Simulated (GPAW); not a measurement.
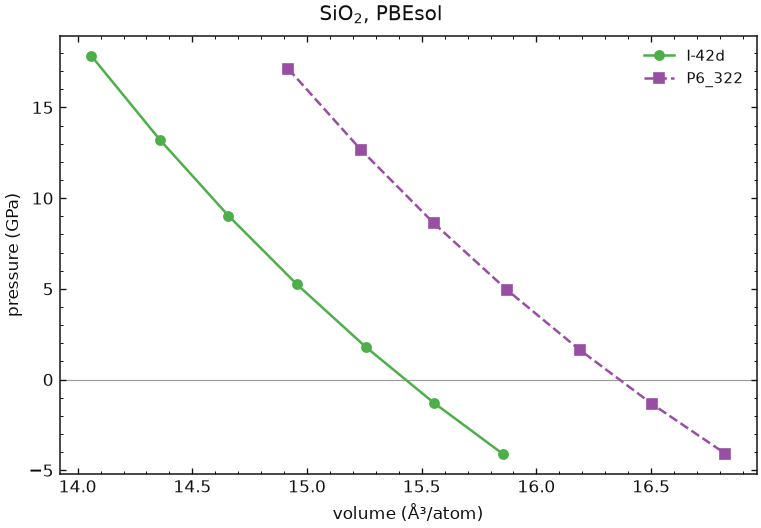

Method: PAW DFT in plane waves, on a grid or in atomic orbitals, no spin polarisation; energies at scaled volumes of the given cell, shape and fractions fixed, counted from the fit's minimum, third-order Birch-Murnaghan fit (GPAW 26.7.0). Level: PBEsol.

occupations Fermi–Dirac; smearing width 0.05 eV; potentials PAW data sets made by gpaw setup for the functional; wave cutoff 800 eV.

Caption: Pressure against volume, with one curve for each structure, for SiO₂.

Settings that differ: I-42d: k mesh 5×5×5; P6_322: k mesh 4×4×2.

The fitted equilibrium volumes, smallest first, are I-42d 15.438, P6_322 16.369 Å³/atom. The fitted bulk moduli, smallest first, are P6_322 153.3, I-42d 158.1 GPa. For I-42d, the pressure falls from 17.85 GPa at volume 14.06 Å³/atom to −4.10 GPa at 15.85 Å³/atom, and changes sign near 15.43 Å³/atom. For P6_322, the pressure falls from 17.12 GPa at volume 14.92 Å³/atom to −4.08 GPa at 16.82 Å³/atom, and changes sign near 16.36 Å³/atom.

Caveats: the atomic fractions, and in a volume scan the shape, are frozen while scaling, which makes layered, chain and framework solids too stiff.

Timing: of two timed runs behind this (PBEsol equation of state; inputs of 6 to 12 atoms), the shorter took 7.5 min of wall time and the longer 12 min, on one thread of Intel Xeon Platinum 8259CL (Skylake/Cascade Lake) or Intel Xeon Platinum 8375C (Ice Lake). The hosts were shared with other jobs.
